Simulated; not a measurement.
**Run report: Hf₁₅SnO₃₂, single-point calculation (part 2 of 2)**

Continued. System: Hf₁₅SnO₃₂ (defect cell, 48 atoms in the cell). Method: DFT PBE, scalar-relativistic, plane waves, PAW, spin-polarised; cutoff 420 eV, 2×2×1 k-mesh, Gaussian smearing of 0.05 eV, collinear spins. The structure derives from a Materials Project entry.

## Output, continued
```
  k-point 1 ↑: bands = ["-47.9080", "-47.9043", "-47.8810", "-47.8796", "-47.8702", "-47.8621", "-47.8590", "-47.8516", "-47.8512", "-47.8490", ... 149 levels left out ..., "2.3278", "2.3282", "2.3284", "2.3287", "2.3297", "2.3315", "2.3337", "2.3341", "2.3349", "2.3353", "2.3356", "2.3370", "2.3396", "2.3404", "2.3432", "2.3435", "2.3456", "2.3487", "2.3502", "2.3513", "2.3531", "2.3559", "2.3579", "2.3582", "2.3612", "2.3629", "2.3632", "2.3662", "2.3676",
      "2.3695", "2.3707", "2.3761", "2.3777", "2.3793", "2.3826", "2.3841", "2.3878", "2.3958", "2.4050", "2.4073", "2.4243", "2.4264", "2.4425", "5.8764", "7.3740", "7.4658", "7.4818", "7.6126", "7.8922", "7.9676", "8.0602", "8.0998", "8.1611", "8.2329", "8.2392", "8.2648", "8.2815", "8.3007", "8.3632", "8.3965", "8.4459", "8.5784", "8.5999", "8.6008", "8.6598", "8.7101", "8.7372", "8.7575", "8.7767",
      "8.8245", "8.8559", "8.8804", "8.8951", "8.9410", "8.9925", "9.0658", "9.0888", "9.1325", "9.2250", "9.3820", "9.4934", "9.5345", "9.6105", "9.6453", "9.7733", "9.8623", "9.9147", "9.9270", "9.9841", "10.0746", "10.0984", "10.1606", "10.2256", "10.2881", "10.3190", "10.3269", "10.3432", "10.4083", "10.5057", "10.5487", "10.5769", "10.5888", "10.5979", "10.6439", "10.6722", "10.7435", "10.7451", "10.7979", "10.8207",
      "10.8562", "10.8598", "10.9203", "10.9655", "10.9743", "11.0390", "11.1402", "11.1992", "11.2152", "11.2771", "11.2924", "11.3076", "11.3600", "11.4279", "11.4752", "11.4849", "11.4977", "11.5634", "11.5773", "11.5941", "11.6039", "11.6309", "11.6491", "11.7305", "11.7456", "11.7670", "11.7831", "11.8165", "12.1004", "12.1211", "16.3347", "16.9916", "17.0063", "17.0309", "17.0731", "17.1229", "17.1316", "17.3543", "17.3808", "17.4546",
      "17.4633", "17.5065", "17.6649", "17.7022", "17.7070", "17.8309", "17.8702", "17.9315", "17.9639", "18.1773", "18.2961", "18.3425", "18.3491", "18.3844", "18.4294", "18.4434", "18.4651", "18.4787", "18.5148", "18.5762", "18.5928", "18.6194", "18.7363", "18.7640", "18.8217", "18.8387", "18.8941", "18.8955", "18.9305", "19.1504", "19.2502", "19.2973", "19.3136", "19.3421", "19.6392", "19.6550", "19.7753", "20.0488", "20.1246", "20.6417",
      "20.7160", "21.0832", "21.1315", "21.3025", "21.4809", "21.7459", "21.8705", "21.9227", "22.0173", "22.0708", "22.0841"]
  k-point 2 ↑: bands = ["-47.9079", "-47.9042", "-47.8811", "-47.8796", "-47.8705", "-47.8621", "-47.8587", "-47.8515", "-47.8510", "-47.8490", ... 149 levels left out ..., "2.3281", "2.3292", "2.3301", "2.3309", "2.3326", "2.3327", "2.3331", "2.3336", "2.3347", "2.3357", "2.3370", "2.3374", "2.3410", "2.3427", "2.3440", "2.3444", "2.3446", "2.3467", "2.3481", "2.3487", "2.3521", "2.3532", "2.3562", "2.3578", "2.3578", "2.3592", "2.3600", "2.3661", "2.3722",
      "2.3765", "2.3779", "2.3826", "2.3846", "2.3864", "2.3873", "2.3916", "2.3949", "2.3998", "2.4017", "2.4052", "2.4112", "2.4165", "2.4202", "5.8490", "7.2756", "7.4208", "7.4755", "7.5726", "7.9319", "8.0364", "8.0805", "8.1218", "8.1964", "8.2282", "8.2400", "8.2877", "8.3422", "8.3573", "8.3978", "8.4419", "8.5652", "8.5781", "8.6147", "8.6390", "8.6846", "8.6923", "8.7284", "8.7520", "8.7937",
      "8.8362", "8.8488", "8.8745", "8.9348", "8.9989", "9.0339", "9.0508", "9.1060", "9.1138", "9.1469", "9.2225", "9.3989", "9.5179", "9.5351", "9.5779", "9.7256", "9.8320", "9.9072", "10.0031", "10.0583", "10.0998", "10.1356", "10.1446", "10.2306", "10.2687", "10.2897", "10.3279", "10.3589", "10.3928", "10.4715", "10.4988", "10.5408", "10.5926", "10.6298", "10.6345", "10.6806", "10.6997", "10.7455", "10.7587", "10.8187",
      "10.8459", "10.8620", "10.9234", "10.9287", "10.9935", "11.1182", "11.1225", "11.2116", "11.2535", "11.2541", "11.2631", "11.3175", "11.3252", "11.4017", "11.4438", "11.5073", "11.5152", "11.5298", "11.5602", "11.6124", "11.6193", "11.6503", "11.6533", "11.7008", "11.7241", "11.7922", "11.8090", "11.8466", "12.0896", "12.1423", "16.6298", "17.0013", "17.0207", "17.0273", "17.0877", "17.1007", "17.1185", "17.2905", "17.3290", "17.4465",
      "17.4698", "17.5000", "17.6193", "17.6949", "17.7084", "17.8124", "17.8712", "17.9189", "17.9923", "18.1248", "18.1640", "18.3294", "18.3492", "18.3708", "18.4577", "18.4662", "18.4948", "18.5090", "18.5575", "18.5619", "18.5910", "18.5976", "18.7046", "18.7562", "18.8074", "18.8505", "18.8613", "18.8970", "19.0118", "19.1595", "19.2166", "19.2885", "19.2987", "19.3153", "19.6603", "19.7083", "19.7459", "20.0377", "20.2382", "20.7180",
      "20.9648", "21.0541", "21.1502", "21.3220", "21.3546", "21.5337", "21.8593", "21.9055", "21.9867", "22.0054", "22.1064"]
  k-point 3 ↓: bands = ["-47.9079", "-47.9042", "-47.8815", "-47.8796", "-47.8676", "-47.8648", "-47.8588", "-47.8535", "-47.8509", "-47.8430", ... 149 levels left out ..., "2.3262", "2.3274", "2.3276", "2.3281", "2.3283", "2.3289", "2.3317", "2.3339", "2.3342", "2.3353", "2.3366", "2.3374", "2.3386", "2.3414", "2.3417", "2.3448", "2.3450", "2.3478", "2.3481", "2.3496", "2.3501", "2.3509", "2.3520", "2.3530", "2.3551", "2.3577", "2.3587", "2.3598", "2.3635",
      "2.3651", "2.3654", "2.3696", "2.3718", "2.3735", "2.3749", "2.3783", "2.3841", "2.3857", "2.3859", "2.3944", "2.4009", "2.4045", "2.4109", "6.0881", "7.5039", "7.5408", "7.9946", "8.0961", "8.1117", "8.1425", "8.2001", "8.2313", "8.2467", "8.2533", "8.2576", "8.3552", "8.3706", "8.4253", "8.4778", "8.5079", "8.5227", "8.5232", "8.6550", "8.6842", "8.6986", "8.7447", "8.8190", "8.8398", "8.9089",
      "8.9735", "9.0100", "9.0104", "9.0337", "9.1309", "9.1568", "9.2822", "9.3023", "9.3662", "9.3915", "9.4381", "9.4474", "9.5010", "9.5310", "9.5344", "9.5880", "9.5957", "9.6041", "9.6122", "9.6152", "9.6512", "9.6569", "9.6921", "9.7238", "9.7297", "9.8109", "9.8877", "10.0401", "10.3597", "10.4001", "10.4017", "10.4398", "10.4456", "10.4478", "10.4930", "10.5805", "10.6122", "10.6606", "10.7742", "10.8041",
      "10.8580", "10.9657", "10.9849", "10.9941", "11.0310", "11.0491", "11.0785", "11.1149", "11.1797", "11.2331", "11.3209", "11.3685", "11.3733", "11.4146", "11.4187", "11.4532", "11.4698", "11.5353", "11.5377", "11.5434", "11.6117", "11.7253", "11.7895", "11.7949", "11.8209", "11.8325", "11.9200", "11.9416", "11.9671", "11.9886", "16.5566", "17.0504", "17.1396", "17.1479", "17.2347", "17.3684", "17.6554", "17.6598", "17.6686", "17.7187",
      "17.7274", "17.7582", "17.8498", "17.9259", "17.9598", "17.9980", "18.0386", "18.0482", "18.1173", "18.1288", "18.1399", "18.1467", "18.2486", "18.2609", "18.3634", "18.4388", "18.5701", "18.5976", "18.6076", "18.6113", "18.6225", "18.6682", "18.7332", "18.7515", "18.7809", "18.8873", "18.8909", "18.9132", "18.9238", "18.9483", "18.9671", "18.9725", "18.9997", "19.1533", "19.4201", "19.4745", "20.1428", "20.4745", "20.6223", "20.6845",
      "21.0244", "21.0544", "21.1246", "21.1619", "21.3639", "21.5805", "21.6421", "21.7769", "21.9129", "21.9622", "22.0749"]
--- Löwdin populations: 48 sites ---
  site symbol       q [e]    m [muB]
     0     Sn     12.2714     0.0000
     1     Hf     24.5291    -0.0000
     2     Hf     24.5471     0.0000
     3     Hf     24.5458     0.0000
     4     Hf     24.5291    -0.0000
     5     Hf     24.5482     0.0000
     6     Hf     24.5509     0.0000
     7     Hf     24.5483     0.0000
     8     Hf     24.5462    -0.0000
     9     Hf     24.5495     0.0000
    10     Hf     24.5482    -0.0000
    11     Hf     24.5464    -0.0000
    12     Hf     24.5431    -0.0000
    13     Hf     24.5492     0.0000
    14     Hf     24.5481    -0.0000
    15     Hf     24.5468    -0.0000
    16      O      6.6782    -0.0000
    17      O      6.6788    -0.0000
    18      O      6.7337     0.0000
    19      O      6.6783    -0.0000
    20      O      6.6779    -0.0000
    21      O      6.6762    -0.0000
    22      O      6.6763    -0.0000
    23      O      6.7347     0.0000
    24      O      6.7235     0.0000
    25      O      6.6766    -0.0000
    26      O      6.6764    -0.0000
    27      O      6.6785    -0.0000
    28      O      6.6775    -0.0000
    29      O      6.6793    -0.0000
    30      O      6.6794    -0.0000
    31      O      6.6764    -0.0000
    32      O      6.6778    -0.0000
    33      O      6.6781    -0.0000
    34      O      6.6765    -0.0000
    35      O      6.6763    -0.0000
    36      O      6.7236     0.0000
    37      O      6.6790    -0.0000
    38      O      6.6797    -0.0000
    39      O      6.6765    -0.0000
    40      O      6.6782    -0.0000
    41      O      6.6792    -0.0000
    42      O      6.6765    -0.0000
    43      O      6.6781    -0.0000
    44      O      6.6774    -0.0000
    45      O      6.6765    -0.0000
    46      O      6.7336     0.0000
    47      O      6.7347     0.0000
  spilling = 0.002599 (of n_electrons = 596.000000)
--- Bader charges: 48 sites ---
  site symbol  charge [e]  shift [e]    m [muB]
     0     Sn      2.4929     0.0149     0.0000
     1     Hf      2.6691     0.0063     0.0000
     2     Hf      2.6606     0.0063     0.0000
     3     Hf      2.6600     0.0063     0.0000
     4     Hf      2.6691     0.0063     0.0000
     5     Hf      2.6601     0.0063     0.0000
     6     Hf      2.6592     0.0063     0.0000
     7     Hf      2.6602     0.0063     0.0000
     8     Hf      2.6604     0.0064     0.0000
     9     Hf      2.6593     0.0063     0.0000
    10     Hf      2.6593     0.0064     0.0000
    11     Hf      2.6604     0.0064     0.0000
    12     Hf      2.6614     0.0064     0.0000
    13     Hf      2.6602     0.0063     0.0000
    14     Hf      2.6595     0.0064     0.0000
    15     Hf      2.6588     0.0064     0.0000
    16      O     -1.3299     0.0032     0.0000
    17      O     -1.3301     0.0032     0.0000
    18      O     -1.3103     0.0045     0.0000
    19      O     -1.3303     0.0032     0.0000
    20      O     -1.3303     0.0032     0.0000
    21      O     -1.3289     0.0032     0.0000
    22      O     -1.3292     0.0032     0.0000
    23      O     -1.3105     0.0045     0.0000
    24      O     -1.3017     0.0047     0.0000
    25      O     -1.3288     0.0032     0.0000
    26      O     -1.3276     0.0032     0.0000
    27      O     -1.3297     0.0031     0.0000
    28      O     -1.3291     0.0032     0.0000
    29      O     -1.3305     0.0032     0.0000
    30      O     -1.3305     0.0031     0.0000
    31      O     -1.3276     0.0032     0.0000
    32      O     -1.3291     0.0032     0.0000
    33      O     -1.3295     0.0032     0.0000
    34      O     -1.3276     0.0032     0.0000
    35      O     -1.3288     0.0032     0.0000
    36      O     -1.3018     0.0046     0.0000
    37      O     -1.3303     0.0032     0.0000
    38      O     -1.3308     0.0032     0.0000
    39      O     -1.3276     0.0032     0.0000
    40      O     -1.3301     0.0032     0.0000
    41      O     -1.3303     0.0032     0.0000
    42      O     -1.3293     0.0032     0.0000
    43      O     -1.3300     0.0032     0.0000
    44      O     -1.3301     0.0032     0.0000
    45      O     -1.3290     0.0032     0.0000
    46      O     -1.3104     0.0045     0.0000
    47      O     -1.3104     0.0045     0.0000
  estimated error of the sums over rays = 6.3e-4 e
```

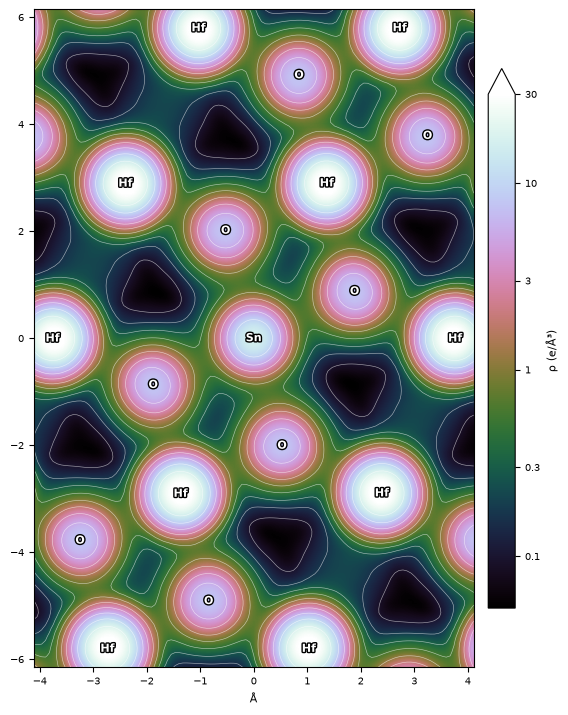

Valence electron density on the (101) plane of the calculation cell. Atoms in the plane: Sn, Hf and O. Sn–O (2.08 Å): ρ is about 0.64 e/Å³ halfway. Hf–O (2.07 Å): the density is about 0.81 e/Å³ at the midpoint. Hf–Hf (3.20 Å): ρ is about 0.22 e/Å³ halfway. Away from the nuclei the density in this plane falls to 0.05 e/Å³ at its lowest. The plotted fields are those of the smooth pseudo-waves, so they aren't physical inside the PAW spheres.

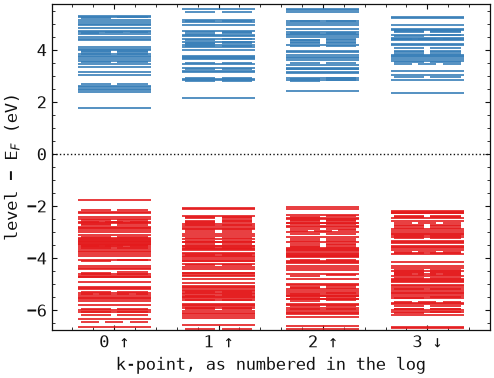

Kohn–Sham levels near the Fermi level (dotted) at the few k-points that the log prints; levels within 0.02 eV of each other stand side by side. Among these points the highest filled and lowest empty levels are 3.50 eV apart, which is the gap on the mesh.

This output came from the following input.

## Input file
```yaml
crystal:
  lattice:
    - [-4.813533, -4.813533, 3.205415]
    - [-4.813533, 4.813533, 3.205415]
    - [-9.627066, 0.0, -6.410831]
  atoms:
    - { symbol: Sn, position: [-0.000297069, 0.0003945373, -0.0002996537], spin: 0.2 }
    - { symbol: Hf, position: [0.2506529714, 0.2499217831, 0.7500962455] }
    - { symbol: Hf, position: [0.4996989259, 0.5004614887, -0.0002179443] }
    - { symbol: Hf, position: [0.4995284352, 0.499865962, 0.4996940414] }
    - { symbol: Hf, position: [0.7483515431, 0.7503331754, 0.2496589178] }
    - { symbol: Hf, position: [0.7496573583, 0.7502713524, 0.74979032] }
    - { symbol: Hf, position: [-0.0003951728, 5.9411e-05, 0.4997865289] }
    - { symbol: Hf, position: [0.2497641487, 0.2498160874, 0.2495999898] }
    - { symbol: Hf, position: [0.7514592588, 0.2501714952, 0.7499176122] }
    - { symbol: Hf, position: [-0.0005152566, 0.5000766156, 0.4997487124] }
    - { symbol: Hf, position: [0.2493092622, 0.7498539783, 0.7501945445] }
    - { symbol: Hf, position: [0.2475063879, 0.7501686872, 0.249529059] }
    - { symbol: Hf, position: [0.4998812335, 9.85124e-05, -0.0001253416] }
    - { symbol: Hf, position: [0.4995245012, 0.0001099729, 0.4998140024] }
    - { symbol: Hf, position: [0.7500647585, 0.2502491822, 0.249231594] }
    - { symbol: Hf, position: [-0.0003164116, 0.5004355437, -0.0001806022] }
    - { symbol: O, position: [0.6728266228, 0.4788838007, 0.8256153353] }
    - { symbol: O, position: [0.9229750848, 0.7286583698, 0.5756755613] }
    - { symbol: O, position: [0.1727356007, 0.9776479242, 0.8264505975], spin: 0.2 }
    - { symbol: O, position: [0.1728427407, 0.9785614325, 0.325872236] }
    - { symbol: O, position: [0.4238247122, 0.2287534818, 0.0758477843] }
    - { symbol: O, position: [0.4231317839, 0.2284852203, 0.5761079448] }
    - { symbol: O, position: [0.6728344168, 0.4792550881, 0.3256615854] }
    - { symbol: O, position: [0.923781645, 0.7296910436, 0.0748750751], spin: 0.2 }
    - { symbol: O, position: [0.772721036, 0.0759477078, 0.9242800295], spin: 0.2 }
    - { symbol: O, position: [0.0222452555, 0.3266266132, 0.6735373318] }
    - { symbol: O, position: [0.2712724939, 0.5758681354, 0.9235112028] }
    - { symbol: O, position: [0.2708334049, 0.5771594086, 0.42348531] }
    - { symbol: O, position: [0.5192606912, 0.8263071819, 0.1735412681] }
    - { symbol: O, position: [0.5209474011, 0.8266983739, 0.6736549452] }
    - { symbol: O, position: [0.7710602156, 0.0765086967, 0.4234343515] }
    - { symbol: O, position: [0.0207357005, 0.3274201347, 0.1739278315] }
    - { symbol: O, position: [0.4800292812, 0.1731871477, 0.8259008989] }
    - { symbol: O, position: [0.7282817998, 0.4234838368, 0.5759954097] }
    - { symbol: O, position: [0.9787114076, 0.6721703428, 0.8252421314] }
    - { symbol: O, position: [0.9770028144, 0.6733638098, 0.325783982] }
    - { symbol: O, position: [0.2268065068, 0.92470897, 0.075122564], spin: 0.2 }
    - { symbol: O, position: [0.2279931853, 0.9239011573, 0.5760783359] }
    - { symbol: O, position: [0.478337754, 0.1732284866, 0.3257819103] }
    - { symbol: O, position: [0.7279174968, 0.4252801147, 0.0761119191] }
    - { symbol: O, position: [0.8259991304, 0.0217821601, 0.6735493598] }
    - { symbol: O, position: [0.0763507988, 0.271484914, 0.4236875675] }
    - { symbol: O, position: [0.3265956637, 0.5206851062, 0.6739950062] }
    - { symbol: O, position: [0.3257318227, 0.5213434116, 0.1737770683] }
    - { symbol: O, position: [0.5763491476, 0.7716276378, 0.9235968444] }
    - { symbol: O, position: [0.5761388361, 0.7717687438, 0.4232888799] }
    - { symbol: O, position: [0.8260373677, 0.0228854611, 0.1728165405], spin: 0.2 }
    - { symbol: O, position: [0.0754152035, 0.2708970784, 0.9245610687], spin: 0.2 }
magnetization:
  spin_polarized: true
basis:
  ecutwfc: 420
  fft_grid_basis: typed
kpoints:
  mp_grid: { grid: [2, 2, 1] }
hamiltonian:
  xc: pbe
  pseudopotentials: { kind: paw }
scf:
  occupations: { method: gaussian, width: 0.05 }
output:
  forces: true
  stress: false
  eigenvalues: true
  bader: true
  write_density: true
  volumetric_format: npy
  populations: true
```

Launched with:
```bash
dft run input.yaml --threads 4 --pin off --max-ram 10240MiB --backend cpu --events-out ev --progress --plain --runs-dir out
```

## Results in brief

| quantity | value |
| --- | --- |
| outcome | converged |
| electrons treated | 596 |
| free energy | −260082.2156 eV |
| Fermi energy | 14.199 eV |
| gap on the k-point mesh | 3.50 eV |
| net moment of the cell | 0.00 μB |
| integrated absolute moment | 0.00 μB |
| largest force (length of the vector) | 0.042 eV/Å |
| hardware | 4 threads of Intel Xeon (Sapphire Rapids), 32 GiB of memory available, shared host |
| wall time | 2.3 min (CPU time 9 min) |
| peak memory | 4.1 GiB |

Warnings of the run: starting moments were lost or changed. Spin–orbit coupling is left out, which matters for Hf.
